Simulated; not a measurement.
## Single-point calculation, with input and output: AlAs

System: AlAs (slab, 6 atoms in the cell).
Method: DFT PBEsol, scalar-relativistic, plane waves, PAW, no spin polarisation.

The structure derives from an entry of the Crystallography Open Database. It belongs to a series of runs on one base structure; here: the substrate alone at its places in the stack. Figures and captions count atoms from 1; the log counts them from 0 in places.

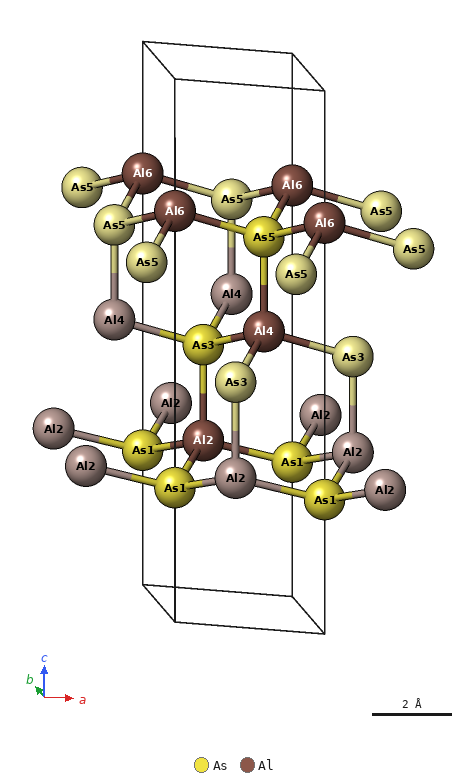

Fig. 1: The input geometry (ball-and-stick view of the cell of the calculation, with the vacuum cut short, seen slightly off an axis; neighbours outside the cell are drawn fainter; atoms are numbered from 1 in the order of the input).

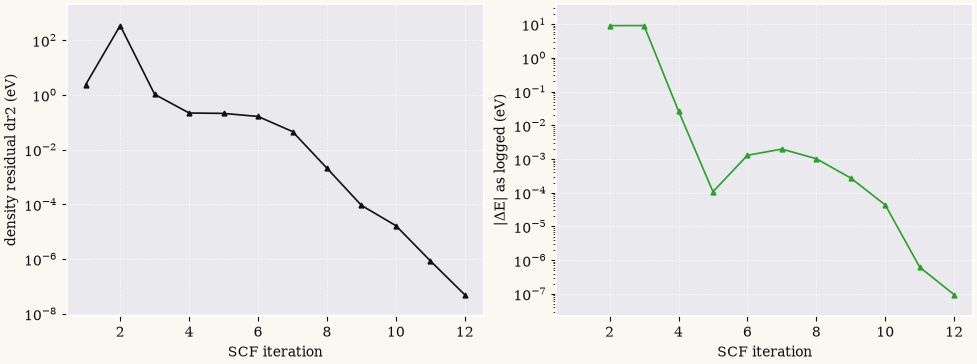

Fig. 2: Convergence of the self-consistent field: density residual dr2 and size of the energy change against the SCF iteration. The residual comes down, with one marked jump up, by a factor of about 150, at step 2.

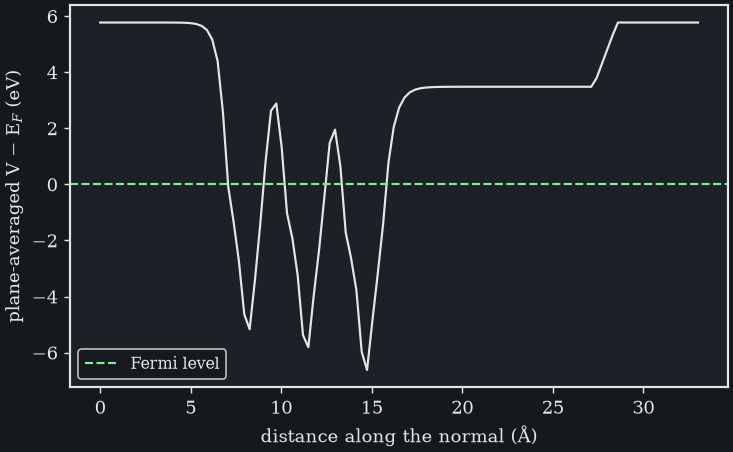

Fig. 3: Plane average of the electrostatic potential energy of an electron across the cell, from the Fermi level. The vacuum level lies 3.48 eV above the Fermi level on the upper side and 5.77 eV on the lower.

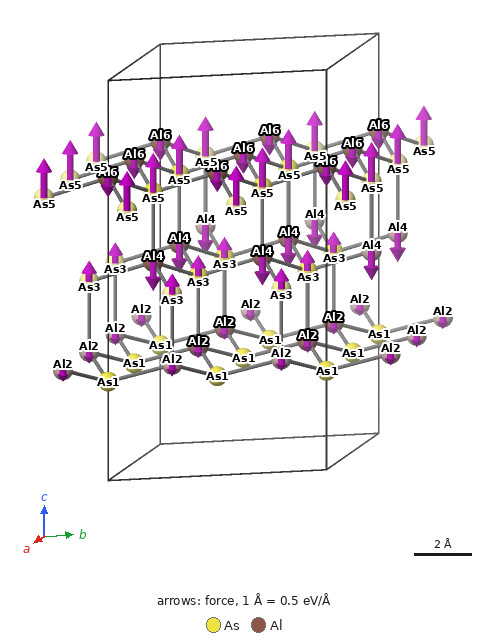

Fig. 4: Forces on the atoms as pink arrows (ball-and-stick view of the 2 × 2 repeat of the cell, with the vacuum cut short, seen slightly off an axis; neighbours outside the cell are drawn fainter; atoms are numbered from 1 in the order of the input); the smallest are left out. The largest act on As5 (0.71 eV/Å); Al4 (0.52 eV/Å); As3 (0.37 eV/Å); Al6 (0.35 eV/Å). The geometry is not a stationary point of this energy.

These pictures come from the run below.

The input
```yaml
crystal:
  lattice:
    - [4.0125456551, 0.0, 0.0]
    - [-2.0062728276, 3.4749664712, 0.0]
    - [0.0, 0.0, 33.1628381471]
  atoms:
    - { symbol: As, position: [-0.0002430378, 0.0002430378, 0.231663438] }
    - { symbol: Al, position: [0.3330885731, 0.6669114269, 0.2523964981] }
    - { symbol: As, position: [0.3333205109, 0.6666794891, 0.3283166061] }
    - { symbol: Al, position: [0.6666553795, 0.3333446205, 0.351847788] }
    - { symbol: As, position: [0.6667311496, 0.3332688504, 0.4268005661] }
    - { symbol: Al, position: [5.79006e-05, -5.79006e-05, 0.450909576] }
basis:
  ecutwfc: 420
kpoints:
  mp_grid: { grid: [9, 9, 1] }
hamiltonian:
  xc: pbesol
scf:
  occupations: { method: gaussian, width: 0.1 }
output:
  forces: true
  stress: true
  eigenvalues: true
efield:
  axis: 3
  dipole_correction: true
  ramp_width: 0.04
```

Command:
```bash
dft run input.yaml --threads 4 --pin off --max-ram 10240MiB --backend cpu --events-out ev --progress --plain --runs-dir out
```

Output
```
Engine: dft, x86_64-unknown-linux-gnu
Pseudopotentials: kind: paw
Pseudopotential: As, paw, valence charge 15, recommended cutoff 420 eV (normal), As.paw
Pseudopotential: Al, paw, valence charge 3, recommended cutoff 420 eV (normal), Al.paw
Functional definition: PBEsol
  exchange = pbesol_x
  correlation = pbesol_c
Crystal: 6 atoms, lattice volume = 462.405 Å³
Basis set: ecut = 420 eV, 9099 PW (Γ), exchange–correlation on 54×54×450 points (8 copies of the dense FFT grid, shifted against one another)
Bands: 33, of which v1, the nominal top of the filled ones, is band 27 counted from 1 (26 counted from 0)
Symmetry: 2 space group operations
Space group: Cm (ITA 8), of the structure as read, at distance tolerance 7.7e-5 Å
k-points: 25 of 81 (time reversal used)
Non-local potential: As, projectors of the file, l = 0: 2, l = 1: 2, l = 2: 3, l = 3: 1
Non-local potential: Al, projectors of the file, l = 0: 2, l = 1: 2, l = 2: 1
PAW form: soft (Blöchl's): semilocal exchange-correlation on the pseudo side does not see the compensation charge
PAW frozen core: As, regenerated for the run's functional, and the local potential with it (the file was generated under x = pbe(κ = 0.804, μ = 0.2195149727645171), c = pbe(β = 0.06672455060314922))
PAW frozen core: Al, regenerated for the run's functional, and the local potential with it (the file was generated under x = pbe(κ = 0.804, μ = 0.2195149727645171), c = pbe(β = 0.06672455060314922))
PAW one-centre angular grid: As, 590 points (default); XC on 64 Gauss nodes
PAW one-centre angular grid: Al, 110 points (default); XC on 64 Gauss nodes
Initial density: superposition of atomic densities (neutral atoms: chi_scale 0, normalization atom), corrected by the library's trained network
Initial wavefunctions: pseudopotential atomic-orbital guess
Functional: x = pbesol(κ = 0.804, μ = 0.12345679012345678), c = pbesol(β = 0.046)
SCF iter   1: F=—  HF=-16012.968024 eV  |F-HF|=—  |Δ(HF+E_count)|=         —  Δρ=4.07e-3  dr2=2.39e0  ethr=1.77e-3  p=0.154 e·Å  D=6.02e-2 V/Å  ΔV_dip=-2.00 eV  dr2_dipole=8.32e-1  V_vac-E_F(+/−)=3.67/5.67 eV  ⟨swp⟩=9.0  Hψ=4117  notcnv=0
efield: sawtooth ramp at fractional position 0.8213 (placed from the atoms, in the widest stretch of the axis that holds none; the zero of the levels goes with the place), width 0.0400; the density the first Hamiltonian is built on has a dipole p = 0.154 e·Å; the dipole correction subtracts the counter field D = 6.02e-2 V/Å, which shifts the + side's vacuum level by -2.00 eV against the − side's; the planar-averaged density in the ramp window peaks in size at 5.9e-7 e/Å³
preconditioner: auto → Resta (q_TF=auto, 1.907 Å⁻¹)  ε∞=2.2  [insulator: Δε(μ)=0.411 eV  Ē_g=7.703 eV  σ=0.100 eV  W_gap=1.00  n_scr=62 (ndim 8)  ℏωp=8.5 eV  f_vac=0.660  D(μ)=0.03/eV (n_scr^D=0)  ε∞_Penn≈2.2  vacuum switching on, ρ_ref=4.3e-3 e/Å³]
SCF iter   2: F=—  HF=-16021.987149 eV  |F-HF|=—  |Δ(HF+E_count)|=    9.02e0  Δρ=3.81e-2  dr2=3.43e2  ethr=1.77e-3  p=0.628 e·Å  D=2.46e-1 V/Å  ΔV_dip=-8.15 eV  dr2_dipole=1.24e2  V_vac-E_F(+/−)=0.03/8.18 eV  ⟨swp⟩=5.0  Hψ=1609  notcnv=0  defer=26  recentre
preconditioner: auto → LDOS  [metal: Δε(μ)=0.092 eV  Ē_g=6.788 eV  σ=0.100 eV  W_gap=0.49  n_scr=62 (ndim 8)  ℏωp=8.3 eV  f_vac=0.660  D(μ)=3.08/eV (n_scr^D=10)  β→1.0]
SCF iter   3: F=—  HF=-16012.926620 eV  |F-HF|=—  |Δ(HF+E_count)|=    9.06e0  Δρ=2.68e-3  dr2=1.05e0  ethr=1.77e-3  p=0.167 e·Å  D=6.54e-2 V/Å  ΔV_dip=-2.17 eV  dr2_dipole=3.55e-1  V_vac-E_F(+/−)=3.59/5.76 eV  ⟨swp⟩=3.8  Hψ=1455  notcnv=0  defer=29
SCF iter   4: F=—  HF=-16012.900148 eV  |F-HF|=—  |Δ(HF+E_count)|=   2.65e-2  Δρ=1.82e-3  dr2=2.18e-1  ethr=1.77e-3  p=0.189 e·Å  D=7.40e-2 V/Å  ΔV_dip=-2.45 eV  dr2_dipole=8.35e-2  V_vac-E_F(+/−)=3.42/5.88 eV  ⟨swp⟩=1.2  Hψ=1031  notcnv=0  defer=23
SCF iter   5: F=—  HF=-16012.900041 eV  |F-HF|=—  |Δ(HF+E_count)|=   1.07e-4  Δρ=1.49e-3  dr2=2.11e-1  ethr=4.04e-4  p=0.173 e·Å  D=6.77e-2 V/Å  ΔV_dip=-2.25 eV  dr2_dipole=7.45e-2  V_vac-E_F(+/−)=3.52/5.76 eV  ⟨swp⟩=1.3  Hψ=924  notcnv=0  defer=25
SCF iter   6: F=—  HF=-16012.898751 eV  |F-HF|=—  |Δ(HF+E_count)|=   1.29e-3  Δρ=1.42e-3  dr2=1.63e-1  ethr=3.91e-4  p=0.172 e·Å  D=6.73e-2 V/Å  ΔV_dip=-2.23 eV  dr2_dipole=5.92e-2  V_vac-E_F(+/−)=3.51/5.74 eV  ⟨swp⟩=1.0  Hψ=800  notcnv=0  defer=25
SCF iter   7: F=—  HF=-16012.896781 eV  |F-HF|=—  |Δ(HF+E_count)|=   1.97e-3  Δρ=9.30e-4  dr2=4.57e-2  ethr=3.01e-4  p=0.173 e·Å  D=6.79e-2 V/Å  ΔV_dip=-2.25 eV  dr2_dipole=1.66e-2  V_vac-E_F(+/−)=3.49/5.74 eV  ⟨swp⟩=1.0  Hψ=800  notcnv=0  defer=25
SCF iter   8: F=—  HF=-16012.895763 eV  |F-HF|=—  |Δ(HF+E_count)|=   1.02e-3  Δρ=3.62e-4  dr2=2.09e-3  ethr=8.46e-5  p=0.176 e·Å  D=6.89e-2 V/Å  ΔV_dip=-2.28 eV  dr2_dipole=4.79e-4  V_vac-E_F(+/−)=3.47/5.75 eV  ⟨swp⟩=1.0  Hψ=800  notcnv=0  defer=25
SCF iter   9: F=—  HF=-16012.895491 eV  |F-HF|=—  |Δ(HF+E_count)|=   2.72e-4  Δρ=9.58e-5  dr2=9.16e-5  ethr=3.87e-6  p=0.177 e·Å  D=6.92e-2 V/Å  ΔV_dip=-2.29 eV  dr2_dipole=3.92e-6  V_vac-E_F(+/−)=3.47/5.77 eV  ⟨swp⟩=2.0  Hψ=889  notcnv=0  defer=25
SCF iter  10: F=—  HF=-16012.895448 eV  |F-HF|=—  |Δ(HF+E_count)|=   4.33e-5  Δρ=2.03e-5  dr2=1.66e-5  ethr=1.70e-7  p=0.177 e·Å  D=6.92e-2 V/Å  ΔV_dip=-2.30 eV  dr2_dipole=5.46e-6  V_vac-E_F(+/−)=3.48/5.77 eV  ⟨swp⟩=2.2  Hψ=1516  notcnv=0  defer=25
SCF iter  11: F=—  HF=-16012.895447 eV  |F-HF|=—  |Δ(HF+E_count)|=   6.20e-7  Δρ=4.34e-6  dr2=8.57e-7  ethr=3.08e-8  p=0.177 e·Å  D=6.92e-2 V/Å  ΔV_dip=-2.29 eV  dr2_dipole=2.44e-7  V_vac-E_F(+/−)=3.48/5.77 eV  ⟨swp⟩=2.4  Hψ=1486  notcnv=0  defer=25
SCF iter  12: F=-16012.895447 eV  HF=-16012.895447 eV  |F-HF|=4.18e-8  |Δ(HF+E_count)|=   9.42e-8  Δρ=1.42e-6  dr2=4.93e-8  ethr=1.85e-10  p=0.177 e·Å  D=6.92e-2 V/Å  ΔV_dip=-2.29 eV  dr2_dipole=1.09e-8  V_vac-E_F(+/−)=3.48/5.77 eV  ⟨swp⟩=14.7  Hψ=4240  notcnv=0
SCF 1 converged in 12 iterations: F = -16012.895447 eV  dr2 = 4.93e-8
  greatest PAW one-centre occupation: 0.999 electrons in one spin orbital (limit 2), on the As atom at site 0 (counted from 0), in its partial waves of l = 2
SCF converged after 12 iterations
Free energy (F): -16012.895447 eV
Harris-Foulkes:  -16012.895447 eV  (|F-HF|=4.18e-8)
Internal energy: -16012.884549 eV  (E = F + TS)
E sigma→0 (E₀):  -16012.889998 eV
Entropy (-TS):   -0.010899 eV (-1.816 meV/atom)
Fermi energy:    -1.256407 eV
Dipole field:    D = 0.069087 V/Å  (p = 0.176547 e·Å, saw-weighted, corrected)
Work function:   Φ+ = 3.4815 eV   Φ− = 5.7726 eV
Levels:          The Fermi level and band energies are counted from a zero that moves with the ramp; work functions are not
--- Per-component energies (eV) ---
  E_band       = -1236.851751
  E_kinetic    = 376.332899
  E_local      = -60277.838213  (includes V_loc(G=0)·N_el)
  E_nonlocal   = -1972.789368
  E_hartree    = 30138.238459
  E_xc         = -351.464768
  E_vxc        = -321.574428  (∫ρ·V_xc dr)
  E_paw        = -6743.765304  (= ΣΔE_a)
  E_vpaw       = 681.447357  (= ΣTr[D̂ρ^β])
  E_aug_tail   = 0.000015  (compensation charges beyond the density's cutoff)
  E_efield     = 0.006099  (sawtooth field / dipole correction)
  E_vefield    = 1.071391  (∫n·V_field dr)
  E_ewald      = 22815.438930
  E_core_change = 2.956703  (= ΣΔE_core)
  E_smearing   = -0.010899  (= −TS)
  E_closure    = -0.000000  (closes the sum)
  Σ components = -16012.895447   (vs F -16012.895447, Δ=0.00e0)
--- Forces (eV/Å), atoms counted from 1 ---
  atom   1  As     0.00009097    -0.00005252    -0.00285567
  atom   2  Al     0.00011648    -0.00006725    -0.20721486
  atom   3  As    -0.00008624     0.00004979     0.37412431
  atom   4  Al    -0.00000042     0.00000024    -0.52089664
  atom   5  As    -0.00049315     0.00028472     0.70867660
  atom   6  Al     0.00037254    -0.00021509    -0.35183809
  max |Σ_I F_I| component: 4.36e-6 eV/Å
--- Stress (GPa, compression-positive) ---
       -0.018308       0.000187      -0.000237
        0.000187      -0.018092       0.000137
       -0.000238       0.000137       0.349445
  P = ⅓ Tr σ = 0.1043 GPa (1.043 kbar)
--- Band table (eV; the first three rows and the last of 25) ---
  k-point 0: bands = ["-37.0984", "-37.0821", "-37.0820", "-37.0618", "-37.0618", "-36.2418", "-36.2321", "-36.2321", "-36.2218", "-36.2217", "-35.3795", "-35.3690", "-35.3690", "-35.3454", "-35.3453", "-13.9013", "-12.9607", "-11.8049", "-6.8822", "-4.7968", "-3.0513", "-3.0512", "-2.2308", "-2.2306", "-2.2128", "-1.2967", "-1.2963", "-0.7574", "-0.0417", "0.8286", "1.4752", "2.1247", "2.1778"]
  k-point 1: bands = ["-37.0983", "-37.0821", "-37.0820", "-37.0618", "-37.0617", "-36.2417", "-36.2322", "-36.2321", "-36.2218", "-36.2216", "-35.3794", "-35.3691", "-35.3690", "-35.3454", "-35.3452", "-13.8022", "-12.8652", "-11.7106", "-6.8154", "-4.8699", "-3.8041", "-3.2444", "-3.2160", "-2.4017", "-2.1858", "-1.7911", "-1.4522", "-0.7206", "0.5969", "1.4181", "1.9876", "2.0792", "2.3165"]
  k-point 2: bands = ["-37.0981", "-37.0823", "-37.0821", "-37.0618", "-37.0612", "-36.2415", "-36.2323", "-36.2320", "-36.2218", "-36.2213", "-35.3792", "-35.3692", "-35.3690", "-35.3454", "-35.3448", "-13.5236", "-12.6000", "-11.4496", "-6.7182", "-5.6247", "-4.5436", "-4.3793", "-3.6441", "-3.2381", "-2.7731", "-1.7997", "-1.5917", "-0.9029", "0.5333", "1.3836", "2.0601", "2.4133", "2.7678"]
  k-point 24: bands = ["-37.0977", "-37.0825", "-37.0821", "-37.0618", "-37.0605", "-36.2410", "-36.2325", "-36.2319", "-36.2218", "-36.2206", "-35.3788", "-35.3695", "-35.3690", "-35.3454", "-35.3440", "-12.8203", "-11.9691", "-10.8396", "-7.6232", "-7.0536", "-6.1710", "-4.6430", "-4.2080", "-3.5981", "-3.3170", "-2.3233", "-1.7154", "-1.0856", "-0.2898", "0.7593", "1.1683", "1.7829", "2.8980"]
```

Summary

- outcome: converged
- electrons treated: 54
- free energy: −16012.8954 eV
- vacuum level above the Fermi level, top face: 3.48 eV
- vacuum level above the Fermi level, bottom face: 5.77 eV
- Fermi energy: −1.256 eV
- gap on the k-point mesh: 0.10 eV
- work function (upper face): 3.48 eV
- largest force (length of the vector): 0.709 eV/Å
- hardware: 4 threads of Intel Xeon @ 2.90GHz (Ice Lake), 32 GiB of memory available, shared host
- wall time: 8.3 s (CPU time 32 s)
- peak memory: 0.9 GiB
